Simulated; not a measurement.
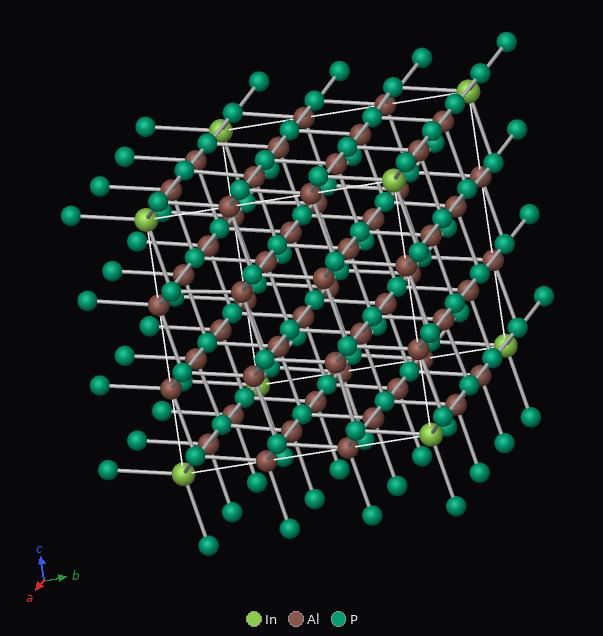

The crystal in a ball-and-stick representation, seen slightly off an axis. The parallelepiped is the simulation cell. Some neighbours outside the box are added.

Cell constants: a = 11.563 Å, b = 11.563 Å, c = 11.563 Å, α = 60.00°, β = 60.00°, γ = 60.00°.

The composition is Al$_{26}$InP$_{27}$.

Which of the Bravais lattices applies?

Answer. Face-centred cubic.

To which atoms is each In bonded?

Answer. Each In has four P in a tetrahedral arrangement at about 2.5 Å.

What is Al bonded to?

Answer. Four P in a tetrahedral arrangement at about 2.3 Å.

How do the bonded atoms link up through the crystal?

Answer. The bonds build a three-dimensional framework.

Starting structure: a structure as deposited in the Crystallography Open Database, repeated into a supercell with a point defect put in. The atoms were relaxed in a fixed cell with DFT, PBE, plane-wave PAW, scalar-relativistic.

Run time: the run behind this (54 atoms in its input) needed 1.8 min (wall time) on one thread of Arm Neoverse V2, with a peak memory of 1.7 GiB. The host was shared with other jobs. The program was a development build.
